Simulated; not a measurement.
# CdTe: what the fields show

The calculation's input:

```
crystal:
  lattice:
    - [3.065291, -3.094609, 0.0]
    - [3.065291, 3.094609, 0.0]
    - [0.0, 0.0, 6.090652]
  atoms:
    - { symbol: Cd, position: [0.27703, 0.72297, 0.75] }
    - { symbol: Cd, position: [0.72297, 0.27703, 0.25] }
    - { symbol: Te, position: [0.766137, 0.233863, 0.75] }
    - { symbol: Te, position: [0.233863, 0.766137, 0.25] }
kpoints:
  mp_grid: { grid: [9, 9, 6] }
  band_path:
    path:
      - [0.0, 0.0, 0.0]
      - [-0.5, 0.5, 0.0]
      - [-0.4952854913, 0.5047145087, 0.0]
      - [0.4952854913, 0.4952854913, 0.0]
      - [0.0, 0.0, 0.0]
      - [0.0, 0.0, 0.5]
      - [0.4952854913, 0.4952854913, 0.5]
      - [-0.4952854913, 0.5047145087, 0.5]
      - [-0.5, 0.5, 0.5]
    npoints: 14
scf:
  occupations: { method: fermi_dirac, width: 0.05 }
hamiltonian:
  xc: pbesol
  pseudopotentials: { kind: paw }
output:
  forces: true
  stress: true
  eigenvalues: true
  efg: { contact_densities: true }
  populations: true
  bader: true
  dos: { projected: true, de: 0.2, e_range: [-14, 8] }
  write_density: true
  write_potential: true
  elf: true
  volumetric_format: npy
```

Run with:

```sh
dft run input.yaml --threads 1 --pin off --max-ram 6144MiB --backend cpu --events-out ev --progress --plain --runs-dir out
```

Below, planes, directions and counts refer to the conventional cell (a = 6.13 Å, b = 6.19 Å, c = 6.09 Å, α = 90.00°, β = 90.00°, γ = 90.00°).

Space group Cmcm; a cell that goes back to a database of computed crystals (as listed there, or changed since), not necessarily the ambient phase; computed pressure about −3 GPa in this cell.

Theory: DFT, PBEsol, PAW with the program's default frozen-core files, scalar-relativistic.

In a PAW calculation such maps are meaningful between the atoms, not at the nuclei.

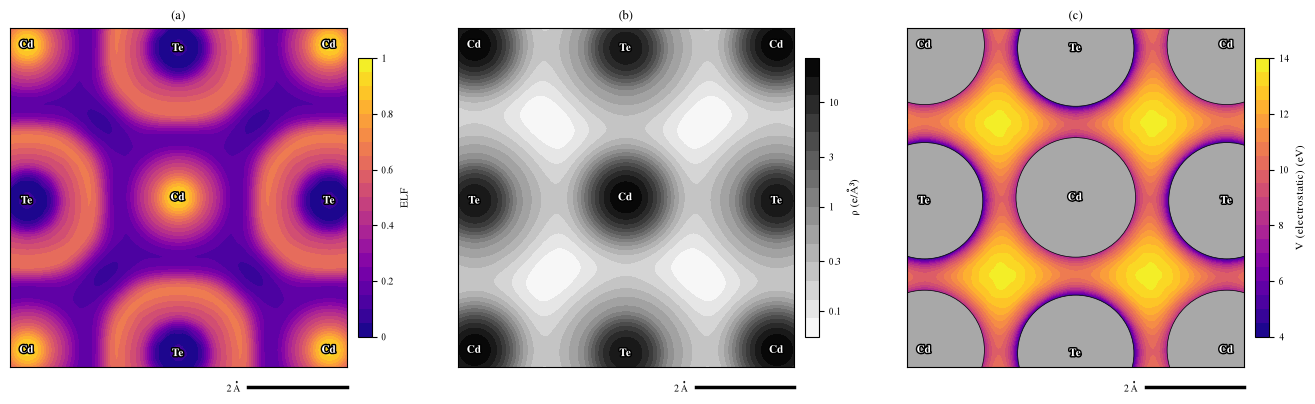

Figure 1. (a) ELF; (b) valence pseudo-density; (c) electrostatic potential (local pseudopotential plus Hartree) felt by an electron on the (001) plane of the conventional cell. Grey discs cover the atomic cores in the potential map.

Read the bonding off the picture.

Answer. Atoms in the plane: Cd and Te.
Cd–Te (3.03 Å): ρ at the midpoint is about 0.24 e/Å³; the ELF peaks at about 0.65 in the valence shell of Te, 1.2 Å from its nucleus, and drops to about 0.15 between the two atoms.
Cd–Te (3.16 Å): ρ is about 0.19 e/Å³ halfway; the ELF peaks at about 0.65 in the valence shell of Te, 1.3 Å from its nucleus, and drops to about 0.15 between the two atoms.
Between the atoms the lowest density in this plane is 0.06 e/Å³.
The features right at Cd lie inside the PAW spheres, where the map follows smoothed inner orbitals and isn't to be read closely.
Outside the cores the potential energy rises away from the atoms and is highest about 2.1 Å from the nearest atoms; its zero is arbitrary.

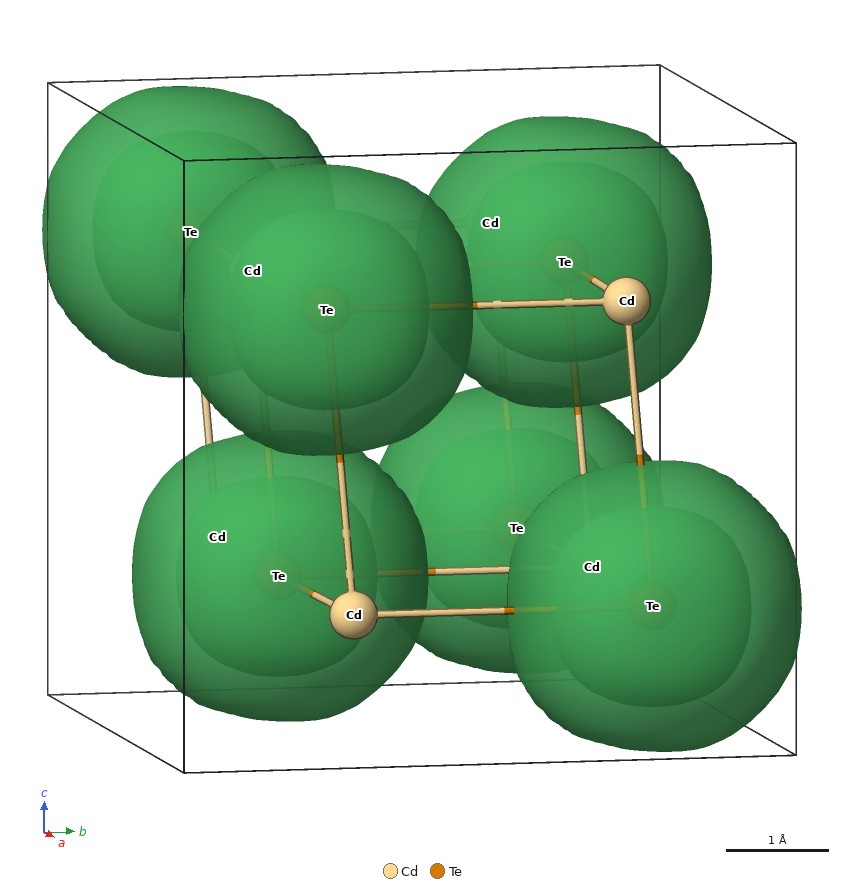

Figure 2. Isosurface of the electron localisation function at 0.55 (green), seen slightly off an axis. Core shells and regions of very low density are left out. Sticks mark near contacts.

Where are the electrons localised?

Answer. The surface consists of four regions wrapped around Te (the valence shell of each), counted in one cell of 8 atoms. Regions shared between cells count once.

Does the calculation give a band gap?

Answer. It is gapless in this calculation (a metal or semimetal).

The run behind this (4 atoms in its input) took 37 s (wall time) on one thread of Intel Xeon 6975P-C (Granite Rapids), with a peak memory of 0.75 GiB. The host was shared, so the time is rough. The program was a development build.
